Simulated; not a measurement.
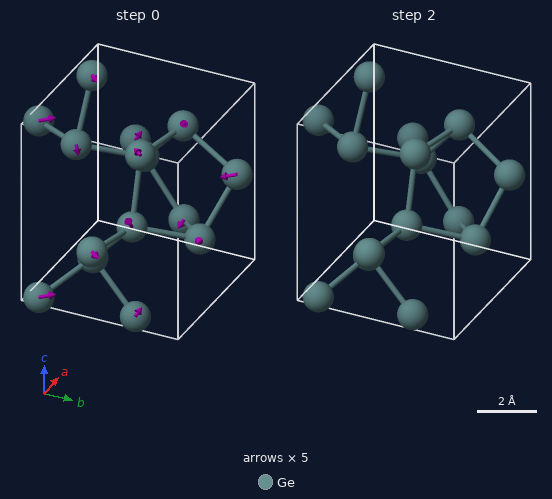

The structure of a crystal of Ge (set up in P4_32_12) before (left) and after (right) a relaxation, at one scale. The purple arrows give the displacements, 5 times their true length.

The picture is a ball-and-stick view of the cell of the calculation, seen from a free direction.

Level of theory: DFT, PBE, plane-wave PAW, default files, scalar-relativistic, frozen cores. Set-up: plane-wave cutoff 420 eV; k-point mesh 6 × 6 × 5; occupations fermi dirac; smearing width 0.05 eV; no spin polarisation; potentials kind: paw, frozen_core: stored; atoms relaxed in a fixed cell; force threshold 0.02 eV/Å; at most 60 steps.

What changed between the two?

Answer. The largest moves, 0.13 Å, are those of Ge atoms. The lattice vectors keep their values. Some distances before and after: Ge–Ge 2.439 → 2.489 Å, Ge–Ge 2.551 → 2.502 Å, Ge–Ge 2.469 → 2.517 Å. Among the angles between lasting bonds that change: Ge–Ge–Ge 99.8° → 105.4°, Ge–Ge–Ge 131.8° → 128.4°, Ge–Ge–Ge 107.2° → 103.9°. The space group stays P4_32_12 (No. 96). The energy falls by 18.8 meV per atom in 2 geometry steps. The largest force component goes from 0.64 to 0.0079 eV/Å.

Time and hardware: the run behind this (12 atoms in its input) needed 1.7 min on one thread of Intel Xeon Platinum 8488C (Sapphire Rapids), with a peak memory of 0.95 GiB. Launch command: `dft run input.yaml --threads 1 --pin off --max-ram 3072MiB --backend cpu --events-out ev --progress --plain --runs-dir out`. The host was shared with other jobs. The program was a development build.
